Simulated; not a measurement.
LiB₁₆N₁₆ (cell charge +1, with a compensating background) (cell with a defect)

```
B N Li
1.0
    -5.01223    2.89381    3.29488
     0.00000   -5.78762    3.29488
     5.01223    2.89381    3.29488
B N Li
16 16 1
Cartesian
  -1.2505 -3.6269 3.3013
  2.5094 1.4428 6.5664
  -3.7610 0.7215 3.3010
  1.2483 -3.6268 3.3016
  -0.0011 5.7810 6.5901
  -0.0011 -1.4725 3.1336
  -1.2705 0.7264 3.1341
  -1.2754 -0.7423 6.7611
  -2.5116 2.8855 3.3019
  -2.5115 1.4428 6.5667
  1.2684 0.7264 3.1343
  1.2733 -0.7423 6.7608
  -0.0011 -2.9055 6.5678
  -0.0011 1.4648 6.7598
  3.7589 0.7215 3.3011
  2.5094 2.8855 3.3018
  -1.2541 2.1660 3.2246
  -2.5135 -1.4572 6.6729
  1.2540 -2.1781 3.2238
  1.2520 2.1660 3.2246
  -0.0011 -0.0066 3.1211
  -0.0011 -1.4486 6.6829
  -1.2498 0.7144 6.6819
  3.7582 2.1638 3.2801
  2.5069 -0.0078 3.2238
  2.5114 -1.4571 6.6726
  1.2477 0.7143 6.6816
  -3.7603 2.1638 3.2801
  -0.0011 2.8944 6.6716
  -0.0011 -4.3474 3.2802
  -1.2561 -2.1780 3.2236
  -2.5091 -0.0078 3.2236
  -0.0016 -0.0084 5.0911
```

The calculation used an electronic-structure code, DFT PBE+D3(BJ), scalar-relativistic, plane waves, PAW.

Core electrons are frozen (PAW), and the valence fields are smoothed inside the atomic spheres.

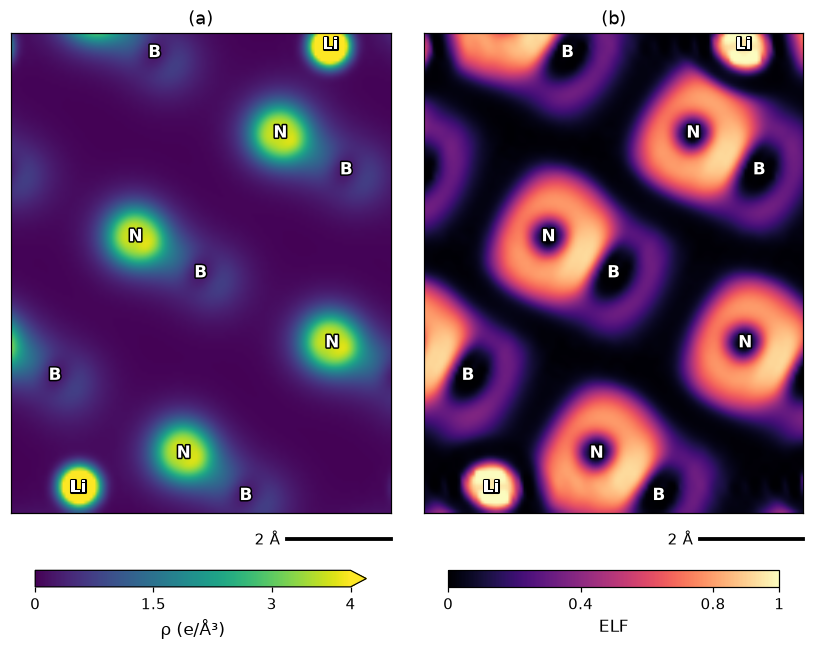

Figure 1. (a) valence charge density (pseudo); (b) ELF on the (011̄) plane of the calculation cell.

Q: Interpret the plot.

A: The plane passes through B, N and Li nuclei. B–N (1.45 Å): ρ is about 1.8 e/Å³ halfway; the ELF peaks at about 0.95 between the atoms (a polar covalent bond). Li–N (1.97 Å): ρ is about 0.4 e/Å³ halfway; the ELF peaks at about 0.80 in the valence shell of N, 0.7 Å from its nucleus, and falls to about 0.05 next to Li: a largely ionic contact. Li–N (2.15 Å): the density is about 0.3 e/Å³ at the midpoint; the ELF peaks at about 0.80 in the valence shell of N, 0.6 Å from its nucleus, and falls to about 0 next to Li: an ionic contact with no shared pair. Between the atoms the lowest density in this plane is 0.02 e/Å³. The ELF also peaks beside N, away from the bonds: lone-pair regions. The features right at Li lie inside the PAW spheres, where the map follows smoothed inner orbitals and isn't to be read closely.

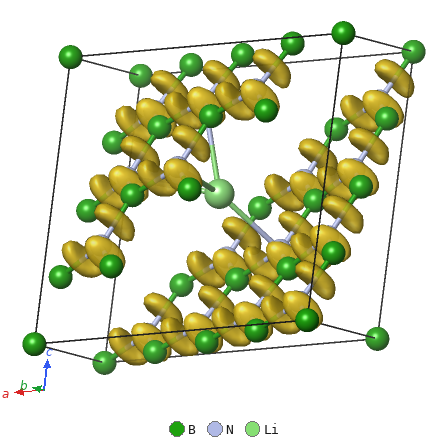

Figure 2. Isosurface of the electron localisation function at 0.85 (yellow), seen at an oblique angle. Core shells and regions of very low density are left out. Sticks mark near contacts.

Q: Where are the electrons localised?

A: The ELF exceeds this value in 48 regions between bonded B–N atoms (shared pairs), counted in one cell of 33 atoms. Regions shared between cells count once.


B–N (1.43 Å): the ELF peaks at about 0.90 between the atoms: a shared but strongly polarised pair.

Q: Does the calculation make it a metal, or give it a gap?

A: It is gapped, with a Kohn–Sham gap of 4.8 eV on the k-point mesh (the band edges may lie off the mesh, which would make the gap smaller).

Run time: a run of the PBE+D3(BJ) relaxation behind this (33 atoms in its input) took 26 s of wall time on 4 threads of Arm Neoverse V1, with a peak memory of 0.8 GiB. Launch command: `dft run input.yaml --threads 4 --pin off --max-ram 8192MiB --backend cpu --events-out ev --progress --plain --runs-dir out`. The host was shared with other jobs. The program was a development build.
